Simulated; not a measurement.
A series of calculations on Ba2LaSbO6

**1. Relaxation**

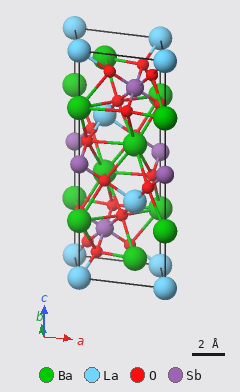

A crystal of Ba2LaSbO6 (built on the Ba2LaSbO6-type type), before the relaxation. The picture is a ball-and-stick view of the conventional cell (3 times the calculation's cell), seen from a free direction. Lengths and directions refer to the drawn axes.

Method: DFT PBE, scalar-relativistic, plane waves, PAW.

The input:
```yaml
crystal:
  lattice:
    - [3.0811836416, 1.778922205, 4.9784791388]
    - [-3.0811836416, 1.778922205, 4.9784791388]
    - [0.0, -3.5578444098, 4.9784791388]
  atoms:
    - { symbol: Ba, position: [0.25143934, 0.25143934, 0.25143934] }
    - { symbol: Ba, position: [0.74856066, 0.74856066, 0.74856066] }
    - { symbol: La, position: [0.0, 0.0, 0.0] }
    - { symbol: O, position: [0.27368007, 0.68707703, 0.77103316] }
    - { symbol: O, position: [0.22896684, 0.72631993, 0.31292297] }
    - { symbol: O, position: [0.68707703, 0.77103316, 0.27368007] }
    - { symbol: O, position: [0.31292297, 0.22896684, 0.72631993] }
    - { symbol: O, position: [0.77103316, 0.27368007, 0.68707703] }
    - { symbol: O, position: [0.72631993, 0.31292297, 0.22896684] }
    - { symbol: Sb, position: [0.5, 0.5, 0.5] }
basis:
  ecutwfc: 420
  ecutrho_ratio: 4
kpoints:
  mp_grid: { grid: [6, 6, 6] }
hamiltonian:
  xc: pbe
scf:
  occupations: { method: gaussian, width: 0.05 }
output:
  forces: true
  stress: true
  eigenvalues: true
relax:
  f_tol: 0.01
  max_steps: 60
  cell: { stress_tol: 0.04 }
```

Launched with:
```bash
dft run input.yaml --threads 8 --pin off --max-ram 12288MiB --backend cpu --events-out ev --progress --plain --runs-dir out
```

**Where does the relaxation end?**

The largest moves relative to the cell, 0.069 Å, are those of O4, O5, O6, O7, O8 and O9. O7 goes roughly along +a. By element the largest moves are O 0.069 Å, Ba 0.012 Å. La and Sb stay in place. Cell: a = b 6.162 → 6.185 Å (+0.4 %), c 14.935 → 14.954 Å (+0.1 %). Volume +0.9 %. Some distances before and after: Ba1–O4 3.346 → 3.426 Å, Ba1–O4 (another image) 2.829 → 2.771 Å, Ba1–O5 3.111 → 3.143 Å, O4–Sb10 2.006 → 2.029 Å. Among the angles between lasting bonds that change: La3–O4–Sb10 166.3° → 162.7°. The space group stays R-3 (No. 148). Over 5 accepted moves (8 points after the start) the energy falls by 3.8 meV per atom. Largest force component: 0.29 eV/Å at the start, under 0.0001 eV/Å at the end. Pressure: 1.58 GPa at the start and 0.00 GPa at the end. The line search rejected the trial step at point 2 of the run, counted from 0. At 2 points the geometry stayed and the basis and grid were re-selected for the new cell (energy shift of 0.4 meV per atom at most each time).

After the run, drawn alike:

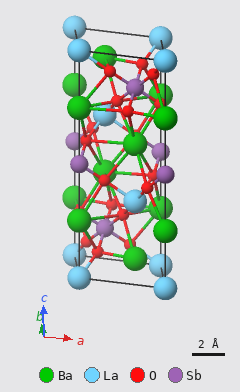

**2. Dynamics**

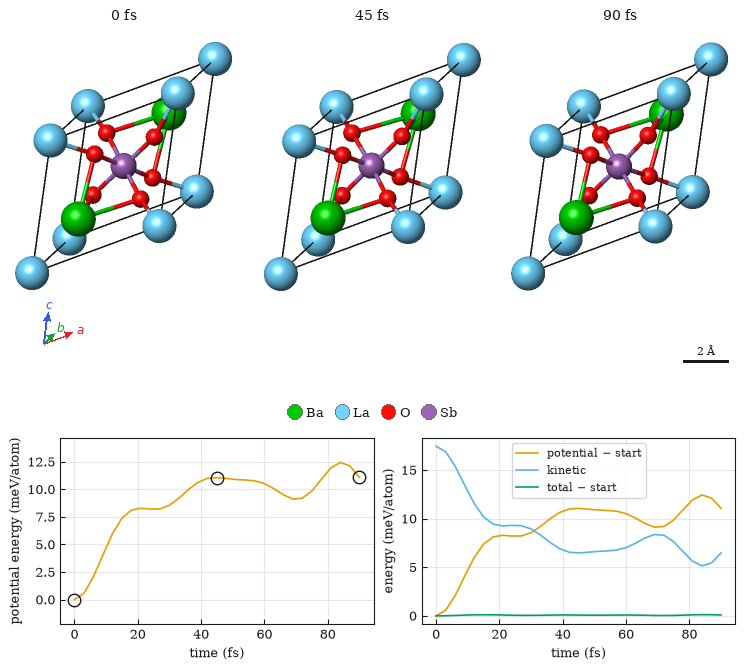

First-principles dynamics of a 10-atom cell of Ba2LaSbO6 (built on the Ba2LaSbO6-type type), 90 fs long. Frames and the history of the run. The picture is a ball-and-stick view of the reduced simulation cell, seen slightly off an axis. Bonds to atoms that aren't drawn are left out. Lengths and directions refer to the drawn axes.

Computed with an electronic-structure code, DFT PBE, scalar-relativistic, plane waves, PAW. Settings: plane-wave cutoff 420 eV; k-point mesh 3 × 3 × 3; Gaussian smearing 0.05 eV; constant energy (NVE); velocities drawn for 150 K; time step 3 fs.

Input file:
```yaml
crystal:
  lattice:
    - [3.0924718711, 1.7854394673, 4.9846535783]
    - [-3.0924718711, 1.7854394673, 4.9846535783]
    - [0.0, -3.5708789345, 4.9846535783]
  atoms:
    - { symbol: Ba, position: [0.2522613317, 0.2522613317, 0.2522613317] }
    - { symbol: Ba, position: [0.7477386683, 0.7477386683, 0.7477386683] }
    - { symbol: La, position: [1.0, 1.0, 0.0] }
    - { symbol: O, position: [0.274354924, 0.6768553396, 0.7829393265] }
    - { symbol: O, position: [0.2170606735, 0.725645076, 0.3231446604] }
    - { symbol: O, position: [0.6768553396, 0.7829393265, 0.274354924] }
    - { symbol: O, position: [0.3231446604, 0.2170606735, 0.725645076] }
    - { symbol: O, position: [0.7829393265, 0.274354924, 0.6768553396] }
    - { symbol: O, position: [0.725645076, 0.3231446604, 0.2170606735] }
    - { symbol: Sb, position: [0.5, 0.5, 0.5] }
basis:
  ecutwfc: 420
  ecutrho_ratio: 4
kpoints:
  mp_grid: { grid: [3, 3, 3] }
hamiltonian:
  xc: pbe
scf:
  occupations: { method: gaussian, width: 0.05 }
output:
  forces: true
  stress: true
  eigenvalues: true
md:
  timestep: 3.0
  n_steps: 30
  ensemble: nve
  temperature: 150
  initial_velocities: maxwell_boltzmann
  seed: 543752
```

Launched with:
```bash
dft run input.yaml --threads 8 --pin off --max-ram 12288MiB --backend cpu --events-out ev --progress --plain --runs-dir out
```

**Describe the run.**

Over the second half the temperature averages 59 K (spread ±8 K). The first frame carries almost no forces, so kinetic energy first flows into potential energy: the temperature drops from 150 to 80 K within 21 fs, and without a thermostat its mean stays below the start. The potential energy in the second half lies on average 10.7 meV per atom above the first frame. The mean pressure there is 0.5 GPa. Root-mean-square distances from the starting positions over the second half, with the common drift of all atoms taken out: Ba 0.10 Å, O 0.09 Å, La 0.04 Å, Sb 0.04 Å. The run lasts only 90 fs, too short to tell vibration from diffusion.

The run took of the order of 12 core-minutes on a shared host.

**3. Dynamics**

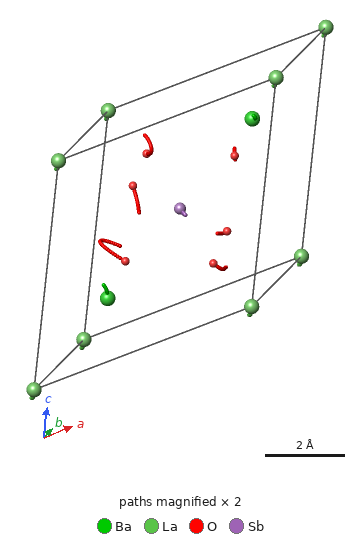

First-principles dynamics of a 10-atom cell of Ba2LaSbO6 (built on the Ba2LaSbO6-type type), 45 fs long. Dots mark each atom's position at evenly spaced times, in the colour of its element; spheres stand at the starting positions. The excursions are magnified 2 times. Seen slightly off an axis in the reduced simulation cell.

Theory: DFT PBE, scalar-relativistic, plane waves, PAW. Settings: plane-wave cutoff 420 eV; k-point mesh 3 × 3 × 3; Gaussian smearing 0.05 eV; constant energy (NVE); velocities drawn for 1600 K; time step 1.5 fs.

The input:
```yaml
crystal:
  lattice:
    - [3.0924718711, 1.7854394673, 4.9846535783]
    - [-3.0924718711, 1.7854394673, 4.9846535783]
    - [0.0, -3.5708789345, 4.9846535783]
  atoms:
    - { symbol: Ba, position: [0.2522613317, 0.2522613317, 0.2522613317] }
    - { symbol: Ba, position: [0.7477386683, 0.7477386683, 0.7477386683] }
    - { symbol: La, position: [1.0, 1.0, 0.0] }
    - { symbol: O, position: [0.274354924, 0.6768553396, 0.7829393265] }
    - { symbol: O, position: [0.2170606735, 0.725645076, 0.3231446604] }
    - { symbol: O, position: [0.6768553396, 0.7829393265, 0.274354924] }
    - { symbol: O, position: [0.3231446604, 0.2170606735, 0.725645076] }
    - { symbol: O, position: [0.7829393265, 0.274354924, 0.6768553396] }
    - { symbol: O, position: [0.725645076, 0.3231446604, 0.2170606735] }
    - { symbol: Sb, position: [0.5, 0.5, 0.5] }
basis:
  ecutwfc: 420
  ecutrho_ratio: 4
kpoints:
  mp_grid: { grid: [3, 3, 3] }
hamiltonian:
  xc: pbe
scf:
  occupations: { method: gaussian, width: 0.05 }
output:
  forces: true
  stress: true
  eigenvalues: true
md:
  timestep: 1.5
  n_steps: 30
  ensemble: nve
  temperature: 1600
  initial_velocities: maxwell_boltzmann
  seed: 985350
```

Command:
```bash
dft run input.yaml --threads 8 --pin off --max-ram 12288MiB --backend cpu --events-out ev --progress --plain --runs-dir out
```

Q: Describe the motion.

A: In the second half of the run the atoms are, in the root-mean-square, this far from where they began (common drift taken out): O 0.27 Å, Ba 0.15 Å, La 0.13 Å, Sb 0.11 Å. The run lasts only 45 fs, too short to tell vibration from diffusion. The mean temperature in the second half is 622 K (standard deviation 75 K). The first frame carries almost no forces, so kinetic energy first flows into potential energy: the temperature drops from 1600 to 530 K within 27 fs, and without a thermostat its mean stays below the start. The potential energy still changes at the end, so equilibrium isn't shown. The potential energy in the second half lies on average 114 meV per atom above the first frame. The mean pressure there is 2.1 GPa. The total energy stays between 0 and 0.26 meV per atom of its start. A straight-line fit has a slope that amounts to +0.086 meV per atom over 45 fs (under 0.1 % of the mean kinetic energy), and the ripple about it is 0.2 % of the kinetic energy's fluctuation. With a drift under 2 % and a ripple under 7 %, the integration is accurate.

The run took roughly 12 core-minutes on a shared host.
